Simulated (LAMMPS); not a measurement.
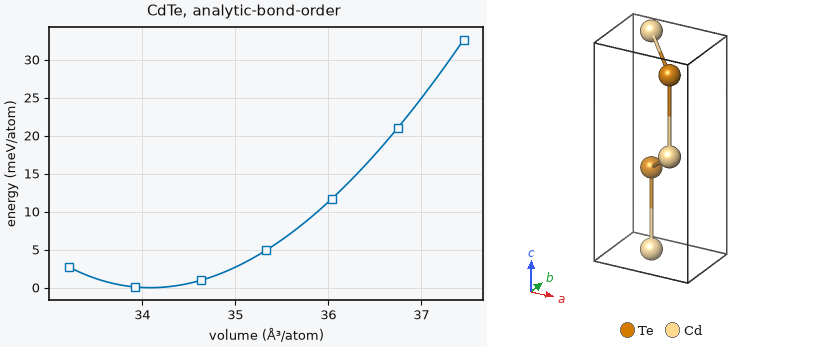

Plotted: energy against volume for CdTe, space group P6_3mc (No. 186). The conventional cell is drawn beside the plot.

The given structure:
```xyz
4
Lattice="4.6333 0.0000 0.0000 -2.3166 4.0125 0.0000 0.0000 0.0000 7.6024" Properties=species:S:1:pos:R:3 pbc="T T T"
Te    2.3166    1.3375    6.6494
Te    0.0000    2.6750    2.8481
Cd    2.3166    1.3375    3.8040
Cd    0.0000    2.6750    0.0028
```

Computed with LAMMPS 22 Jul 2025 update 4: interatomic potential or force field; energies at scaled volumes of the given cell, shape and fractions fixed unless a setting frees them, counted from the fit's minimum, third-order Birch-Murnaghan fit.

method analytic-bond-order; potentials CdTeSe.bop.table.

This calculation gives: equilibrium volume 34.09 Å³/atom and bulk modulus 37.0 GPa.

Now Te is replaced by Se on all its sites, which gives CdSe in the same structure. How do these quantities change?

The equilibrium volume falls from 34.09 to 27.72 Å³/atom (−19 %) and the bulk modulus rises from 37.0 to 55.5 GPa (+50 %).

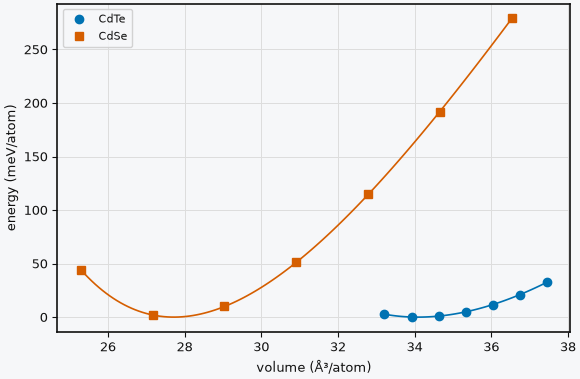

The two results together.

For both, limits of the calculation: the atomic fractions, and in a volume scan the shape, are frozen while scaling, which makes layered, chain and framework solids too stiff.

V0 and the bulk modulus come from third-order Birch–Murnaghan fits.

Of two timed runs behind this, the shorter took 0.12 s of wall time and the longer 0.13 s, on one thread of Arm Neoverse V1. Launch command: `lmp -in in.lammps -log none -nocite`. The hosts were shared with other jobs, which can slow a run.
